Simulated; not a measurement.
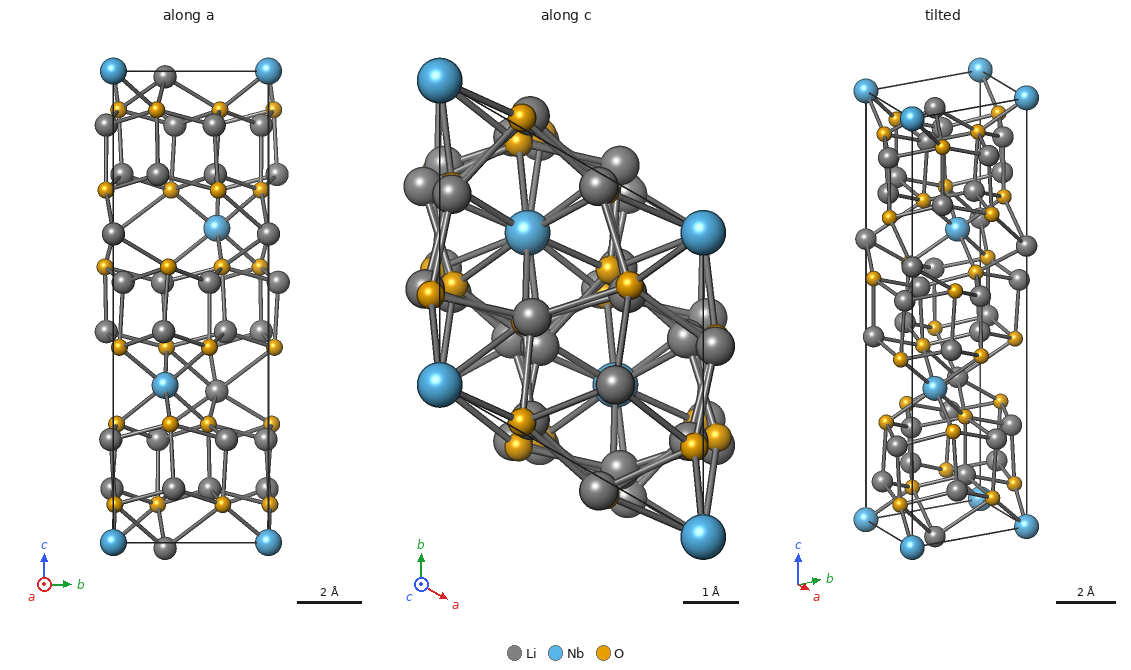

The image is a ball-and-stick drawing of a crystal, viewed along the a axis, along the c axis and slightly off an axis. The edges of the conventional unit cell are marked.

Lattice: a = 5.61 Å, b = 5.61 Å, c = 14.77 Å, α = 90.00°, β = 90.00°, γ = 120.00°.

Pairs joined by sticks: Li–O up to 2.47 Å, Nb–O up to 2.57 Å (cut-off distances).

The composition is Li7NbO6.

Question: Which Bravais lattice does it have?

Answer: Rhombohedral (trigonal R) lattice; the crystal system is trigonal.

Question: Describe the environment of the O atoms.

Answer: Five Li and one Nb (about 1.9 to 2.4 Å to Li, 2.0 Å to Nb).

Question: What does the coordination shell of Nb look like?

Answer: Six O in an octahedral arrangement at about 2.0 Å.

Question: How far does the bonding extend?

Answer: With all bonds counted the structure is a three-dimensional framework. Leaving out the bonds to Li, what remains is separate NbO6 groups.

Origin of the cell: a structure listed in the Materials Project. Earlier steps of the study may have refined or changed the cell and positions. It was run through an electronic-structure code as a DFT input.

Cost: the run behind this (14 atoms in its input) took 18 s of wall time on one thread of Intel Xeon Platinum 8259CL (Skylake/Cascade Lake), with a peak memory of 0.48 GiB. The command was `dft run input.yaml --threads 1 --pin off --max-ram 3072MiB --backend cpu --events-out ev --progress --plain --runs-dir out`. The host was shared, and the program was a development build.
